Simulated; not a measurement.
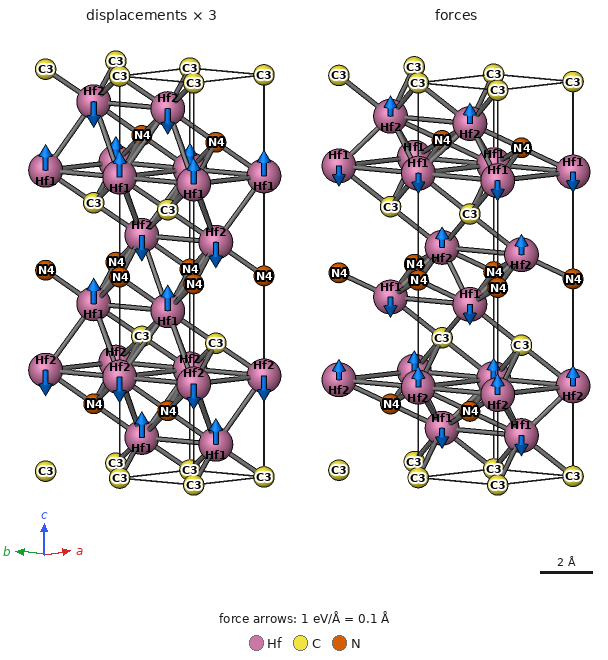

Left: a symmetric starting cell of Hf2CN, with blue arrows for the displacements applied to it (without the part that the change of the cell carries along). Right: the displaced structure with the computed forces. Besides, the cell is strained by −1.8 % along c and +7.2 % across it (volume +12.8 %). Style: ball-and-stick. Shown: the conventional cell (3 times the calculation's cell), repeated 1 × 2 × 1 with one cell outlined, from a free direction. Lengths and directions refer to the drawn axes.

These are results of DFT PBE, scalar-relativistic, plane waves, PAW, not measurements. Settings: plane-wave cutoff 420 eV; k-point mesh 15 × 15 × 15; occupations gaussian; smearing width 0.1 eV; no spin polarisation.

### How do the forces relate to the distortion?

The Hf atoms are displaced by 0.35 Å relative to the cell: Hf1 0.35 Å along +c. No relaxation follows. The starting cell wasn't computed here and needn't be at equilibrium, so pressure and forces aren't due to the change alone. Near-neighbour distances before and after: Hf–Hf 3.200 → 3.814 Å, Hf–Hf 3.270 → 2.789 Å, C–Hf 2.275 → 2.577 Å, Hf–Hf 3.235 → 3.468 Å. The space group stays R-3m (No. 166). The pressure is −6.3 GPa (not all of it need come from the change, since the unchanged cell can be under pressure at this level too). The principal stresses (compression positive) are 1.2 GPa along c and −10.1 GPa across it. The largest forces, 8.3 eV/Å, act on Hf1 and Hf2; on Hf1 it points along −c. The forces point straight back along the displacements (cosine −1.00).

The PBE single point behind this (4 atoms in its input) took 38 s (wall time) on one thread (processor not recorded). The command was `dft run input.yaml --threads 1 --pin off --max-ram 1331MiB --backend cpu --events-out ev --progress --plain --runs-dir out`. The program was a development build.
